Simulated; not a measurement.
The coordinates of a crystal:

```xyz
1
Lattice="4.1156 -0.1625 0.0000 -2.2095 3.8336 0.0000 0.0000 0.0000 5.4168" Properties=species:S:1:pos:R:3 pbc="T T T"
Ba    0.0000    0.0000    0.0000
```

Q: Give a crystallographic description of this input.

A: The element is barium. Strictly the space group is P2/m (No. 10, within 0.01 Å). It is a distorted form of a primitive hexagonal structure, space group P6/mmm (No. 191) within 0.60 Å: simple hexagonal. The cell holds one atom. Each Ba atom is coordinated by six Ba at 4.12 to 4.42 Å. The contacts within bonding distance build Ba layers parallel to (001).

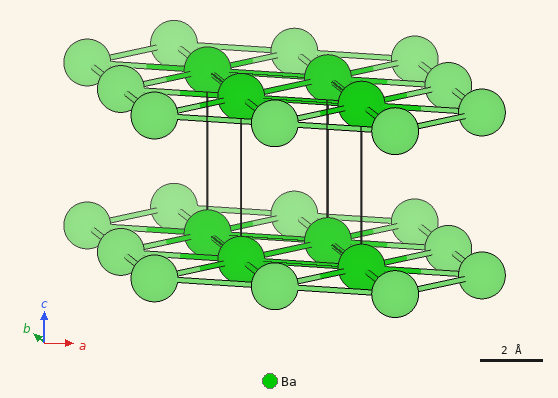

The figure gives a ball-and-stick picture of the atoms, viewed slightly off an axis. The unit cell is outlined; an atom on or near a face, edge or corner is repeated at each equivalent position. Bonded neighbours in the next cells are drawn too, in fainter colours.

The cell started as a structure as deposited in the Crystallography Open Database. The cell was then strained or its atoms displaced on purpose. It was run through an electronic-structure code as a DFT input.

Run time: the PBE single point behind this took 9.3 s on one thread (processor not recorded). Launch command: `dft run input.yaml --threads 1 --pin off --max-ram 1331MiB --backend cpu --events-out ev --progress --plain --runs-dir out`. The program was a development build.
